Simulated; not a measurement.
System: Ca₃SnO, space group Pm-3m (No. 221).

The given structure:
```yaml
crystal:
  lattice:
    - [4.83400, 0.00000, 0.00000]
    - [0.00000, 4.83400, 0.00000]
    - [0.00000, 0.00000, 4.83400]
  atoms:
    - { symbol: Ca, position: [0.00000, 0.50000, 0.50000] }
    - { symbol: Ca, position: [0.50000, 0.00000, 0.50000] }
    - { symbol: Ca, position: [0.50000, 0.50000, 0.00000] }
    - { symbol: Sn, position: [0.00000, 0.00000, 0.00000] }
    - { symbol: O, position: [0.50000, 0.50000, 0.50000] }
```

Method: volume and cell lengths of one structure relaxed by several density functionals; plane waves with PAW datasets, Γ-centred k mesh. All runs: no spin polarisation.

```
       setting     value
   occupations  Gaussian
smearing width    0.1 eV
```

The space group named is that of the starting cell.

Predict the volume by functional. The cases: PBEsol; PBE+D3(BJ); PBE.

PBEsol gives 21.785 Å³/atom, PBE+D3(BJ) 21.837 Å³/atom and PBE 22.729 Å³/atom.

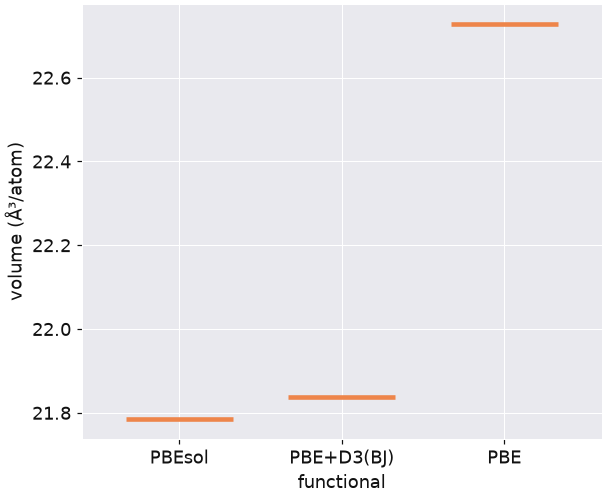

Caveats: the gap is small or closes, and spin-orbit coupling could change it.

Wall time of the runs with 5 atoms in the input, where recorded: PBE cell relaxation, 30 s; PBEsol cell relaxation, 32 s; PBE+D3(BJ) cell relaxation, 40 s. They ran on one thread of Intel Xeon Platinum 8488C (Sapphire Rapids). Each time covers all that its run computed. The hosts were shared, so the times are rough. The program was a development build.
